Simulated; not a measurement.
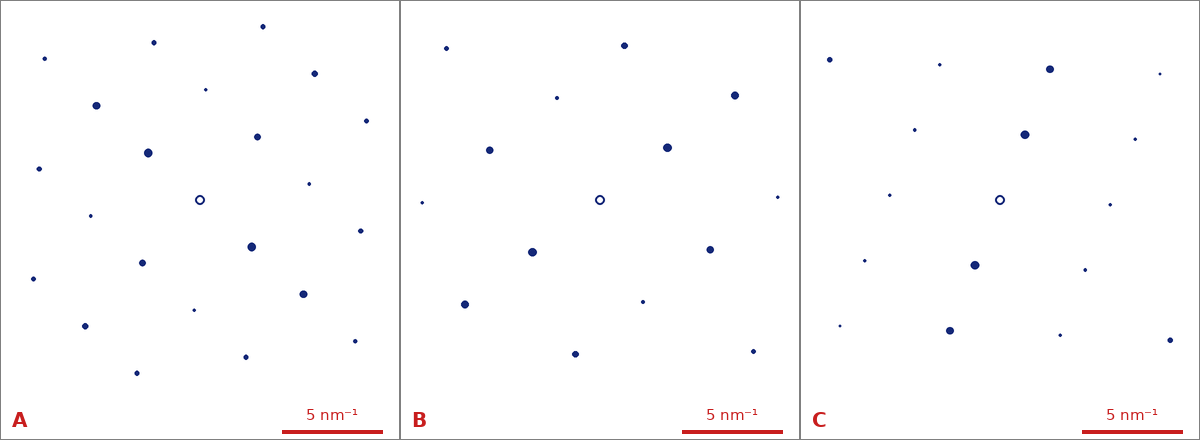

Computed electron diffraction patterns, 120 kV, single scattering only, B = 0.5 Å².

All three come from BaTiO3, space group R3m (No. 160), a = 5.720 Å, c = 7.033 Å (hexagonal axes). Structure: coordinates from a relaxation with DFT, PAW plane waves, pbe+U.

Assign the zone axes [121], [210], [310] to A, B and C.

A is [210]: rectangular net of 1 -2 0 at d = 2.86 Å and 0 0 3 at d = 2.34 Å, at 90.0°. B is [310]: oblique net of 0 0 3 at d = 2.34 Å and 1 -3 1 at d = 1.81 Å, at 75.1°. C is [121]: centred rectangular net of 2 -1 0 at d = 2.86 Å and 1 1 -3 (weak) at d = 1.81 Å, at 71.5°.

The run behind this (10 atoms in its input) took 2.7 min of wall time on 2 threads (processor not recorded). The program was a development build.
